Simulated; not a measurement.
**Geometry relaxation of Ir$_{16}$O (part 3 of 3)**

The same run, continued: Ir$_{16}$O (slab, 17 atoms in the cell); DFT PBE+D3(BJ), scalar-relativistic, plane waves, PAW, no spin polarisation; cutoff 420 eV, 6×6×1 k-mesh, Gaussian smearing of 0.1 eV. The structure derives from an entry of the Crystallography Open Database. The input holds or restrains some coordinates.

Geometry of the input (Å; fractional positions):
```
5.4314  0.0000  0.0000
-2.7157  4.7037  0.0000
0.0000  0.0000  25.6520
Ir 0.3333  0.1667  0.3314
Ir 0.3333  0.6667  0.3314
Ir 0.8333  0.1667  0.3314
Ir 0.8333  0.6667  0.3314
Ir 0.6667  0.3333  0.4178
Ir 0.6667  0.8333  0.4178
Ir 0.1667  0.3333  0.4178
Ir 0.1667  0.8333  0.4178
Ir 0.0000  0.5000  0.5030
Ir 0.0000  0.0000  0.5030
Ir 0.5000  0.5000  0.5030
Ir 0.5000  0.0000  0.5030
Ir 0.3333  0.6667  0.5883
Ir 0.3333  0.1667  0.5883
Ir 0.8333  0.6667  0.5883
Ir 0.8333  0.1667  0.5883
O  0.0833  0.1667  0.6499
```

### Output, continued
```
  k-point 12: bands = ["-87.5155", "-87.5034", "-87.4922", "-87.4538", "-87.4416", "-87.4326", "-87.4267", "-87.2852", "-87.2417", "-87.2239", "-87.2154", "-86.9182", "-86.8512", "-86.8406", "-86.8297", "-86.7050", "-44.6365", "-44.6236", "-44.6092", "-44.5999", "-44.5759", "-44.5500", "-44.5431", "-44.5111", "-44.4635", "-44.4211", "-44.3995", "-44.3809", "-44.3710", "-44.3408", "-44.2918", "-44.2831", "-44.2582", "-44.2505", "-44.2485", "-44.2251", "-44.2003", "-44.1973", "-44.1612", "-44.1245",
      "-44.1170", "-44.0956", "-44.0814", "-44.0741", "-44.0119", "-43.9709", "-43.9558", "-43.9199", "-43.8932", "-43.8664", "-43.8498", "-43.8233", "-43.8084", "-43.7289", "-43.6702", "-43.6669", "-43.6151", "-43.6107", "-43.5791", "-43.5681", "-43.5615", "-43.5604", "-43.5510", "-43.4823", "-14.2107", "-3.4799", "-2.5998", "-2.2618", "-1.8795", "-1.7148", "-1.4649", "-1.3597", "-1.2077", "-1.1046", "-0.9973", "-0.9487", "-0.8884", "-0.7693", "-0.6560", "-0.5310",
      "-0.4965", "-0.4147", "-0.3291", "-0.1232", "0.0332", "0.0844", "0.2182", "0.2371", "0.3534", "0.4091", "0.4874", "0.5453", "0.6151", "0.6572", "0.7393", "0.8613", "1.0616", "1.1825", "1.2413", "1.3981", "1.4587", "1.5104", "1.6126", "1.7422", "1.8776", "1.9192", "2.0422", "2.0724", "2.1366", "2.1619", "2.2946", "2.3250", "2.4378", "2.4906", "2.6355", "2.7945", "2.8608", "2.9672", "3.0948", "3.1400",
      "3.3112", "3.3682", "3.4349", "3.5190", "3.6046", "3.7525", "3.8331", "3.9748", "4.0488", "4.0835", "4.1704", "4.3410", "4.3923", "4.5622", "4.6143", "4.6700", "4.8461", "4.9264", "5.0928", "5.2472", "5.3370", "5.4379", "5.5614", "5.6314", "5.7707", "5.9097", "5.9907", "6.0503", "6.2454", "6.2775", "6.3815", "6.5303", "6.7576", "6.9368", "7.2345", "7.7013", "8.3233", "8.6440", "9.3742", "9.8700",
      "10.2084", "10.4725", "10.9597", "11.4503", "11.6496", "11.9233", "12.1576"]
--- Relaxed structure (9 steps of the walk, 9 accepted, 0 SCFs on fresh bases) ---
  F+E_penalty+E_count = -191533.29077639 eV   max|allowed force component| = 1.885e-3 eV/Å
  atoms:
    - { symbol: Ir, position: [0.3333333333499999, 0.1666666667, 0.331357893] }
    - { symbol: Ir, position: [0.33333333335, 0.6666666667, 0.331357893] }
    - { symbol: Ir, position: [0.8333333333499999, 0.1666666667, 0.331357893] }
    - { symbol: Ir, position: [0.8333333333499998, 0.6666666667000001, 0.331357893] }
    - { symbol: Ir, position: [0.6666666666499999, 0.3333333333, 0.41779711] }
    - { symbol: Ir, position: [0.6666666666499999, 0.8333333333, 0.41779711] }
    - { symbol: Ir, position: [0.16666666664999996, 0.3333333333, 0.41779711] }
    - { symbol: Ir, position: [0.16666666664999993, 0.8333333333, 0.41779711] }
    - { symbol: Ir, position: [-0.00032208401117017615, 0.5002991292476651, 0.5026737035942946] }
    - { symbol: Ir, position: [-0.00032285155627409566, -0.0006457031125481277, 0.5026743626145802] }
    - { symbol: Ir, position: [0.5006212132588351, 0.5002991292476651, 0.5026737035942946] }
    - { symbol: Ir, position: [0.4999919501413671, -1.6099717265529766e-5, 0.5035329907627353] }
    - { symbol: Ir, position: [0.3393463613569844, 0.678692722713969, 0.5906610023661621] }
    - { symbol: Ir, position: [0.3393432684063215, 0.16060886208096628, 0.5906614396307448] }
    - { symbol: Ir, position: [0.8333174419116368, 0.6666348838232736, 0.587939345251894] }
    - { symbol: Ir, position: [0.8212655936746447, 0.16060886208096628, 0.5906614396307448] }
    - { symbol: O, position: [0.16665426181633444, 0.3333085236326689, 0.639126707003019] }
```

### Trajectory as extended XYZ (Å, eV, eV/Å), 6 of the 9 frames kept, from step=1 to step=9
```
17
Lattice="5.4314 0.0000 0.0000 -2.7157 4.7037 0.0000 0.0000 0.0000 25.6520" Properties=species:S:1:pos:R:3:forces:R:3 step=1 energy=-191532.54413
Ir    1.3578    0.7839    8.5000    0.0437  -0.0008   0.2771
Ir    0.0000    3.1358    8.5000    0.0000  -0.0645   0.2129
Ir    4.0735    0.7839    8.5000   -0.0437  -0.0008   0.2771
Ir    2.7157    3.1358    8.5000    0.0000   0.0720   0.3468
Ir    2.7157    1.5679   10.7173    0.0000  -0.0542  -0.2624
Ir    1.3578    3.9197   10.7173    0.1412   0.0037  -0.5654
Ir    0.0000    1.5679   10.7173    0.0000   0.0151  -0.2260
Ir   -1.3578    3.9197   10.7173   -0.1412   0.0037  -0.5654
Ir   -1.3578    2.3518   12.9030   -0.1387  -0.1047   0.0635
Ir    0.0000    0.0000   12.9030    0.0000   0.0188  -0.4576
Ir    1.3578    2.3518   12.9030    0.1387  -0.1047   0.0635
Ir    2.7157    0.0000   12.9030    0.0000  -0.1576   0.5488
Ir    0.0000    3.1358   15.0911    0.0000   0.3027  -0.3986
Ir    1.3578    0.7839   15.0911   -0.3617  -0.0521   1.2599
Ir    2.7157    3.1358   15.0911    0.0000  -0.0215  -0.2254
Ir    4.0735    0.7839   15.0911    0.3617  -0.0521   1.2599
O     0.0000    0.7839   16.6711    0.0000   0.1966  -1.6097
17
Lattice="5.4314 0.0000 0.0000 -2.7157 4.7037 0.0000 0.0000 0.0000 25.6520" Properties=species:S:1:pos:R:3:forces:R:3 step=3 energy=-191532.83535
Ir    1.3578    0.7839    8.5000    0.0656   0.0051   0.3009
Ir    0.0000    3.1358    8.5000    0.0000  -0.0101   0.2411
Ir    4.0735    0.7839    8.5000   -0.0656   0.0051   0.3009
Ir    2.7157    3.1358    8.5000    0.0000   0.0794   0.4001
Ir    2.7157    1.5679   10.7173    0.0000  -0.2296  -0.2711
Ir    1.3578    3.9197   10.7173    0.0145   0.0196  -0.3167
Ir    0.0000    1.5679   10.7173    0.0000   0.0565  -0.1830
Ir   -1.3578    3.9197   10.7173   -0.0145   0.0196  -0.3167
Ir   -1.3630    2.3430   12.9094    0.0557   0.0243  -0.1296
Ir    0.0000    0.0067   12.8887    0.0000  -0.0488   0.0398
Ir    1.3630    2.3430   12.9094   -0.0557   0.0243  -0.1296
Ir    2.7157   -0.0047   12.9508    0.0000   0.0539  -0.2419
Ir    0.0000    3.1845   15.0718    0.0000  -0.1340   0.2949
Ir    1.3682    0.8109   15.1686    0.2105  -0.2072  -0.1330
Ir    2.7157    3.1497   15.0721    0.0000  -0.0987   0.0377
Ir    4.0632    0.8109   15.1686   -0.2105  -0.2072  -0.1330
O     0.0000    1.0665   16.5652    0.0000   0.6484   0.2388
17
Lattice="5.4314 0.0000 0.0000 -2.7157 4.7037 0.0000 0.0000 0.0000 25.6520" Properties=species:S:1:pos:R:3:forces:R:3 step=4 energy=-191533.01401
Ir    1.3578    0.7839    8.5000    0.0584  -0.0061   0.2783
Ir    0.0000    3.1358    8.5000    0.0000   0.0113   0.2306
Ir    4.0735    0.7839    8.5000   -0.0584  -0.0061   0.2783
Ir    2.7157    3.1358    8.5000    0.0000   0.0507   0.3923
Ir    2.7157    1.5679   10.7173    0.0000  -0.1950  -0.3341
Ir    1.3578    3.9197   10.7173   -0.0161  -0.0162  -0.3598
Ir    0.0000    1.5679   10.7173    0.0000  -0.0148  -0.1968
Ir   -1.3578    3.9197   10.7173    0.0161  -0.0162  -0.3598
Ir   -1.3576    2.3385   12.9019   -0.0515   0.0198  -0.0789
Ir    0.0000   -0.0061   12.8896    0.0000  -0.0470   0.1105
Ir    1.3576    2.3385   12.9019    0.0515   0.0198  -0.0789
Ir    2.7157   -0.0104   12.9346    0.0000   0.0568   0.0377
Ir    0.0000    3.1645   15.0874    0.0000  -0.2382   0.4173
Ir    1.3698    0.7852   15.1618    0.3463  -0.3289  -0.1771
Ir    2.7157    3.1192   15.0742    0.0000   0.1387   0.0553
Ir    4.0615    0.7852   15.1618   -0.3463  -0.3289  -0.1771
O     0.0000    1.2602   16.5229    0.0000   0.9010  -0.0373
17
Lattice="5.4314 0.0000 0.0000 -2.7157 4.7037 0.0000 0.0000 0.0000 25.6520" Properties=species:S:1:pos:R:3:forces:R:3 step=6 energy=-191533.21900
Ir    1.3578    0.7839    8.5000    0.0269  -0.0252   0.2641
Ir    0.0000    3.1358    8.5000    0.0000   0.0323   0.2855
Ir    4.0735    0.7839    8.5000   -0.0269  -0.0252   0.2641
Ir    2.7157    3.1358    8.5000    0.0000  -0.0229   0.3967
Ir    2.7157    1.5679   10.7173    0.0000  -0.1009  -0.2743
Ir    1.3578    3.9197   10.7173   -0.0623   0.0185  -0.3011
Ir    0.0000    1.5679   10.7173    0.0000  -0.0365  -0.0796
Ir   -1.3578    3.9197   10.7173    0.0623   0.0185  -0.3011
Ir   -1.3605    2.3468   12.8976   -0.0206  -0.0383  -0.0598
Ir    0.0000   -0.0127   12.9028    0.0000   0.0382  -0.0883
Ir    1.3605    2.3468   12.8976    0.0206  -0.0383  -0.0598
Ir    2.7157   -0.0133   12.9312    0.0000   0.0421  -0.2182
Ir    0.0000    3.1362   15.1664    0.0000   1.2550  -0.6671
Ir    1.4056    0.7319   15.1444    0.0439  -0.0526   0.0507
Ir    2.7157    3.1168   15.0919    0.0000  -0.0077  -0.0824
Ir    4.0258    0.7319   15.1444   -0.0439  -0.0526   0.0507
O     0.0000    1.6224   16.3750    0.0000  -1.0039   0.8195
17
Lattice="5.4314 0.0000 0.0000 -2.7157 4.7037 0.0000 0.0000 0.0000 25.6520" Properties=species:S:1:pos:R:3:forces:R:3 step=7 energy=-191533.28474
Ir    1.3578    0.7839    8.5000    0.0279  -0.0164   0.2631
Ir    0.0000    3.1358    8.5000    0.0000   0.0392   0.2562
Ir    4.0735    0.7839    8.5000   -0.0279  -0.0164   0.2631
Ir    2.7157    3.1358    8.5000    0.0000  -0.0046   0.3788
Ir    2.7157    1.5679   10.7173    0.0000  -0.0547  -0.3592
Ir    1.3578    3.9197   10.7173   -0.0556   0.0435  -0.3747
Ir    0.0000    1.5679   10.7173    0.0000   0.0159  -0.1729
Ir   -1.3578    3.9197   10.7173    0.0556   0.0435  -0.3747
Ir   -1.3598    2.3558   12.8902   -0.0022  -0.0024   0.0699
Ir    0.0000    0.0019   12.8915    0.0000  -0.0492   0.0007
Ir    1.3598    2.3558   12.8902    0.0022  -0.0024   0.0699
Ir    2.7157    0.0025   12.9143    0.0000  -0.0002   0.0110
Ir    0.0000    3.2165   15.1651    0.0000  -0.3166  -0.0593
Ir    1.4060    0.7523   15.1488   -0.0807   0.1737   0.0719
Ir    2.7157    3.1358   15.0726    0.0000  -0.0112   0.0763
Ir    4.0254    0.7523   15.1488    0.0807   0.1737   0.0719
O     0.0000    1.5800   16.3975    0.0000  -0.0165  -0.1917
17
Lattice="5.4314 0.0000 0.0000 -2.7157 4.7037 0.0000 0.0000 0.0000 25.6520" Properties=species:S:1:pos:R:3:forces:R:3 step=9 energy=-191533.29078
Ir    1.3578    0.7839    8.5000    0.0306  -0.0177   0.2649
Ir    0.0000    3.1358    8.5000    0.0000   0.0353   0.2649
Ir    4.0735    0.7839    8.5000   -0.0306  -0.0177   0.2649
Ir    2.7157    3.1358    8.5000    0.0000   0.0000   0.3836
Ir    2.7157    1.5679   10.7173    0.0000  -0.0602  -0.3485
Ir    1.3578    3.9197   10.7173   -0.0518   0.0297  -0.3485
Ir    0.0000    1.5679   10.7173    0.0000  -0.0003  -0.1297
Ir   -1.3578    3.9197   10.7173    0.0518   0.0297  -0.3485
Ir   -1.3604    2.3533   12.8946    0.0000   0.0001  -0.0017
Ir    0.0000   -0.0030   12.8946    0.0000   0.0003  -0.0019
Ir    1.3604    2.3533   12.8946    0.0000   0.0001  -0.0017
Ir    2.7157   -0.0001   12.9166    0.0000   0.0002   0.0009
Ir    0.0000    3.1924   15.1516    0.0000  -0.0014   0.0004
Ir    1.4069    0.7555   15.1517   -0.0011   0.0010   0.0004
Ir    2.7157    3.1356   15.0818    0.0000   0.0002  -0.0010
Ir    4.0244    0.7555   15.1517    0.0011   0.0010   0.0004
O     0.0000    1.5678   16.3949    0.0000   0.0000   0.0010
```

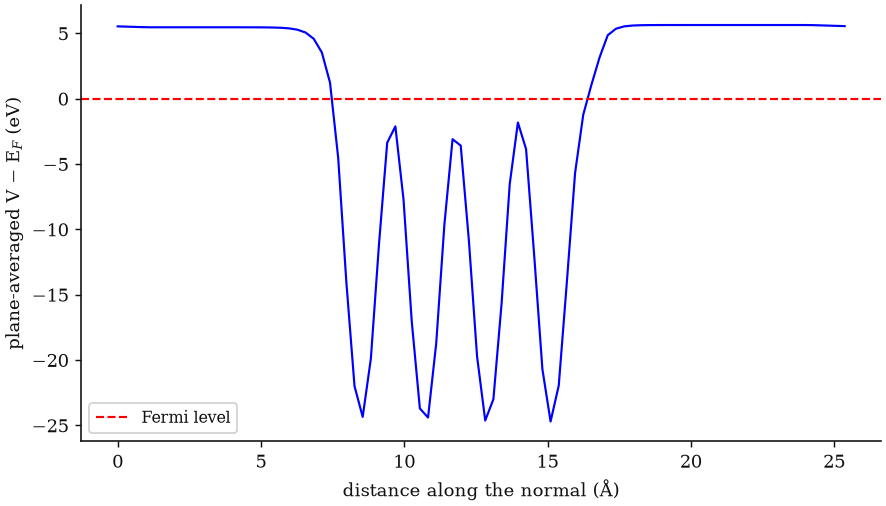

Figure 1. Plane average of the electrostatic potential energy of an electron across the cell, from the Fermi level. The vacuum level lies 5.64 eV above the Fermi level on the upper side and 5.46 eV on the lower.

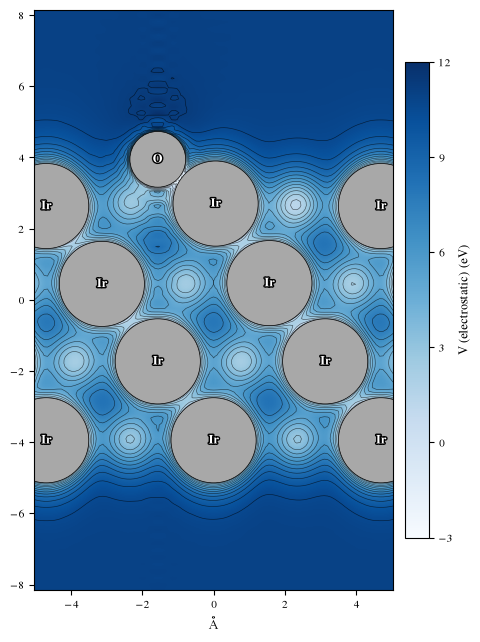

Figure 2. Electrostatic potential (local pseudopotential plus Hartree) felt by an electron on the (110) plane of the calculation cell, a cut from vacuum to vacuum. Grey discs, where drawn, cover atomic cores. The section cuts through Ir and O sites. The plotted fields are those of the smooth pseudo-waves, so they aren't physical inside the PAW spheres.

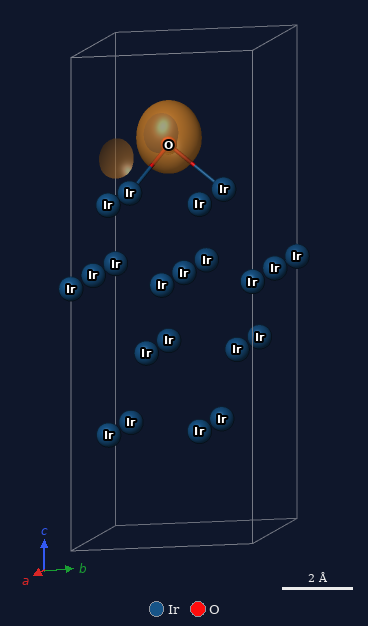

Figure 3. Isosurface of the ELF at 0.5 (orange), seen slightly off an axis. Core shells and regions of very low density are left out. Sticks mark near contacts. Along the contacts the grid gives the following. Ir–O (2.05 Å): the ELF peaks at about 0.80 in the valence shell of O, 0.6 Å from its nucleus, and drops to about 0.20 between the two atoms; no shared pair; the contact is polar.

### Results in brief

| quantity | value |
| --- | --- |
| outcome | converged under the restraints of the input |
| electrons treated | 278 |
| free energy | −191533.2908 eV |
| work function, top face | 5.64 eV |
| work function, bottom face | 5.46 eV |
| Fermi energy | 5.415 eV |
| gap on the k-point mesh | none (metallic) |
| final volume | 655.34 Å³ |
| work function (upper face) | 5.64 eV |
| largest force (length of the vector) at the end, held atoms and coordinates included | 0.384 eV/Å |
| hardware | 4 threads of Intel Xeon (Sapphire Rapids), 64 GiB of memory available, shared host |
| wall time | 4.4 min (CPU time 17 min) |
| peak memory | 2.8 GiB |

### Remarks

The program warns: the exchange-correlation potential is rough where the density is thin. Spin–orbit coupling is left out, which matters for Ir.
